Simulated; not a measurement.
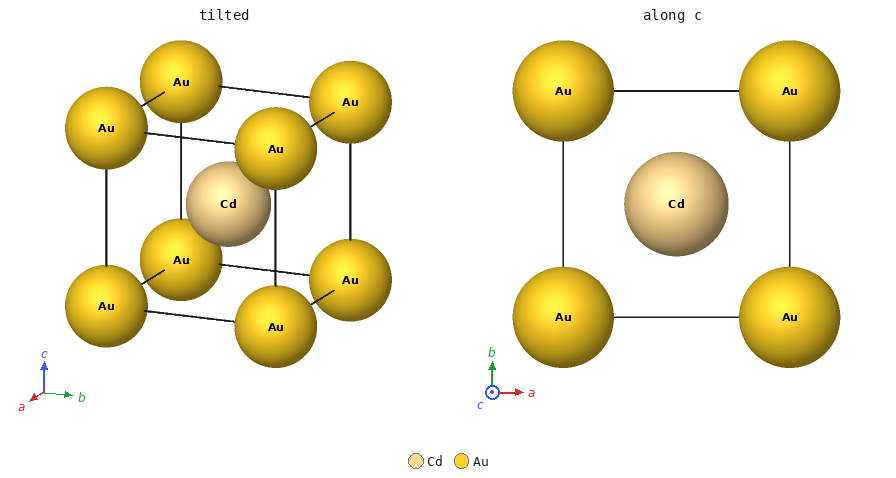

Drawn in the spheres-only manner and seen slightly off an axis and along the c axis. The frame is the conventional unit cell; atoms at its boundary are shown with their periodic copies.

CdAu, caesium chloride (CsCl, B2) type, space group Pm-3m (No. 221), a = 3.388 Å, b = 3.388 Å, c = 3.388 Å, α = 90.00°, β = 90.00°, γ = 90.00°. The model was built from a measured structure from the Crystallography Open Database. Earlier steps of the study may have refined or changed the cell and positions. A calculation with the program used it as input.

This one geometry was computed with an electronic-structure code (DFT, plane waves, PAW) at four levels of theory: PBE with spin-orbit coupling, r2SCAN, LDA and PBE.

**Which level gives the highest pressure at this volume, and what does that say about its equilibrium volume?**

Highest: PBE (0.0 GPa), which points to the largest equilibrium volume. Lowest, with the smallest volume: LDA (-9.8 GPa). Levels within 0.5 GPa of each other can't be told apart.

**How does the band gap change with the level of theory?**

All levels give a metal.

**Collect the results in a table.**

| level | cutoff (eV) | k-mesh of the run's cell | gap (eV) | pressure (GPa) |
| --- | --- | --- | --- | --- |
| PBE with spin-orbit coupling | 420 | 12×12×12 | metal | -0.7 |
| r2SCAN | 500 | 12×12×12 | metal | -3.0 |
| LDA | 420 | 12×12×12 | metal | -9.8 |
| PBE | 420 | 12×12×12 | metal | 0.0 |

Gaps are taken on the k-mesh, the band path or extra points of each run.

Wall times with 2 atoms in the input: PBE single point, 13 s; LDA single point, 14 s; PBE single point with spin-orbit coupling, 18 s; r2SCAN single point, 19 s. They ran on one thread of Intel Xeon Platinum 8559C (Emerald Rapids). Launch command: `dft run input.yaml --threads 1 --pin off --max-ram 2560MiB --backend cpu --events-out ev --progress --plain --runs-dir out`. Each time covers all that its run computed. The hosts were shared with other jobs. The program was a development build.
